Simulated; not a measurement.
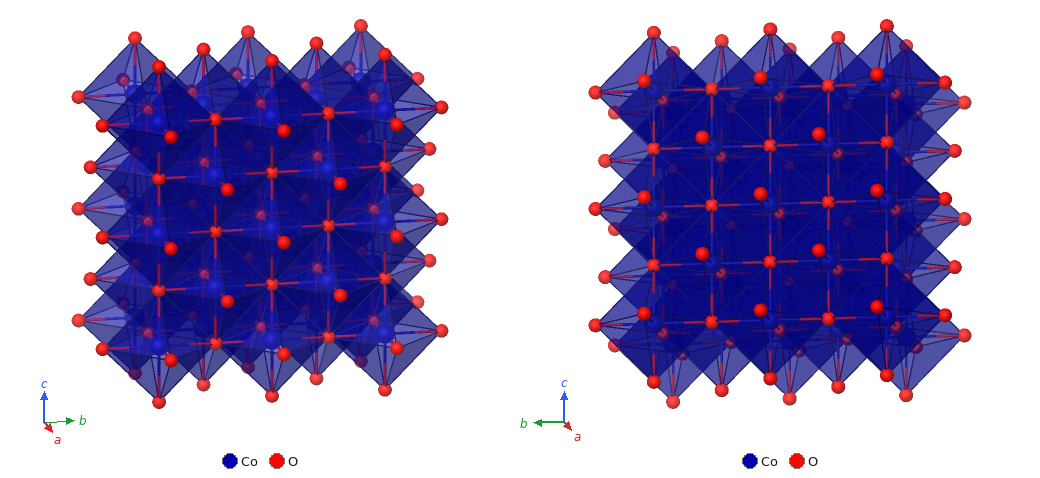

Polyhedra are drawn about Co (bonds: Co–O below 2.4 Å); other atoms are plain spheres. Two views of the same piece.

CoO (space group Fm-3m, No. 225). Coordinates: the end point of a relaxation with the program, DFT PBE, scalar-relativistic, plane waves, PAW.

> What figure surrounds each Co atom, and what does it share with the other drawn polyhedra?

Co: CoO6 octahedron, sharing corners with six neighbours and edges with twelve neighbours.

> How do these polyhedra hang together as a whole?

They form a three-dimensional framework of corner- and edge-sharing octahedra.

Timing: the PBE cell relaxation behind this took 29 s of wall time on one thread of Intel Xeon 6975P-C (Granite Rapids). Shared host; development build.
